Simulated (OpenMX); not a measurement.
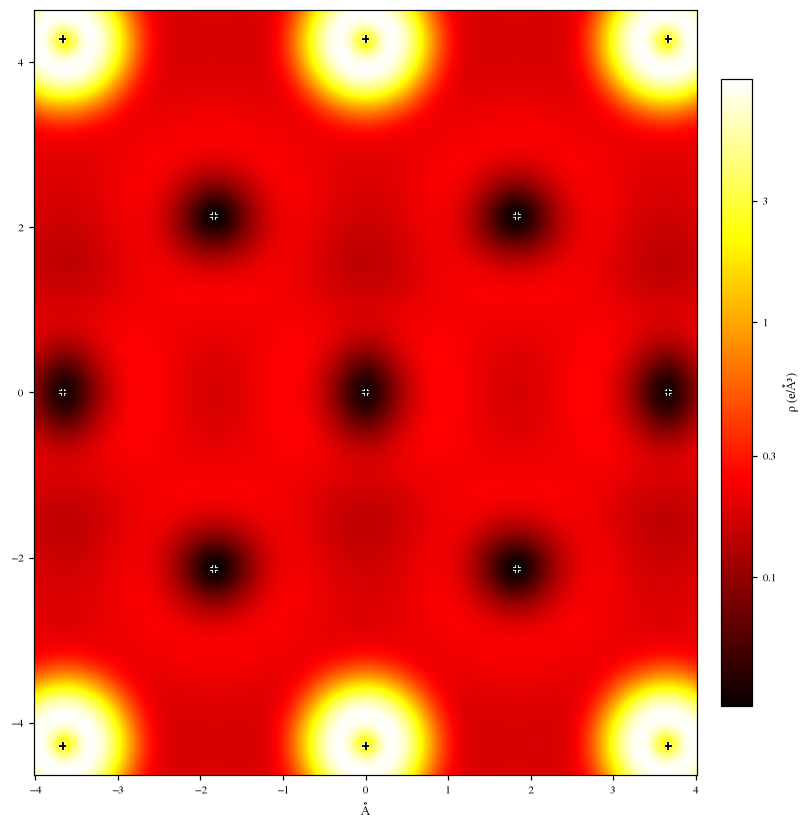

The valence charge density (pseudo) on a plane through atoms (crosses mark nuclei in the plane).

Method: Kohn-Sham DFT of a periodic cell, PBE, OpenMX 2013 PBE set (OpenMX 3.8.5).

Candidates:
A. Se, a = 4.37 Å, b = 4.37 Å, c = 4.95 Å, α = 90.00°, β = 90.00°, γ = 120.00°. Space group P3₁21; not relaxed (largest force 1.1 eV/Å); computed pressure about 4 GPa in this cell.
B. SnS₂, a = 3.64 Å, b = 3.64 Å, c = 5.87 Å, α = 90.00°, β = 90.00°, γ = 120.00°. Space group P-3m1; not relaxed (largest force 0.7 eV/Å); computed pressure about 7 GPa in this cell.
C. TiAl₃, a = 3.67 Å, b = 3.67 Å, c = 8.56 Å, α = 90.00°, β = 90.00°, γ = 90.00°. Space group I4/mmm; a cell that goes back to a database of computed crystals (as listed there, or changed since), not necessarily the ambient phase; computed pressure about 13 GPa in this cell.

### Which system is this?

Candidate C: TiAl₃ on the (010) plane of the conventional cell, which holds Ti and Al. Ti–Al (2.82 Å): the density is about 0.22 e/Å³ at the midpoint. Al–Al (2.82 Å): ρ is about 0.23 e/Å³ halfway.

Wall times: PBE single point (4 atoms), 1.9 min; PBE band structure (2 runs, 3 atoms), 2.9 to 3.3 min each. They ran on one thread of various Arm Neoverse and Intel Xeon processors. Launch command of the longest: `openmx SnS2.dat -nt 1 > SnS2.std`. This isn't a like-for-like benchmark. The hosts were shared, so the times are rough.
